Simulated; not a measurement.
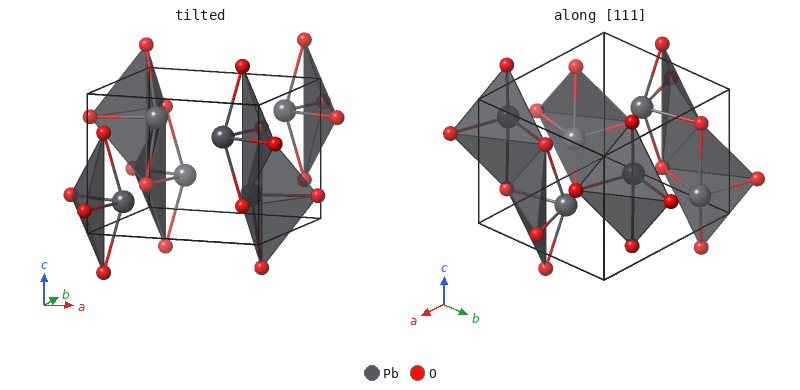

We look at a polyhedral model of the crystal slightly off an axis and along [111]. The wireframe shows the conventional unit cell. A few atoms beyond the faces are included. Cell: a = 6.250 Å, b = 5.766 Å, c = 4.808 Å, α = 90.00°, β = 90.00°, γ = 90.00°.

- The structure is one of PbO.
- It is primitive orthorhombic, space group Pbcm (No. 57).
- Atoms per cell: 8 (4 Pb, 4 O).
- The coordination shell of Pb holds four O at about 2.3 to 2.5 Å. The coordination shell of O holds four Pb at about 2.3 to 2.5 Å.
- The contacts within bonding distance build PbO layers parallel to (100).

The initial geometry was a structure as deposited in the Crystallography Open Database. The geometry comes from a coarse first relaxation with DFT PBE, scalar-relativistic, plane waves, PAW.

Run time: a run of the PBE cell relaxation behind this (8 atoms in its input) needed 1.7 min on one thread of Arm Neoverse V2, with a peak memory of 0.49 GiB. The host was shared with other jobs. The program was a development build.
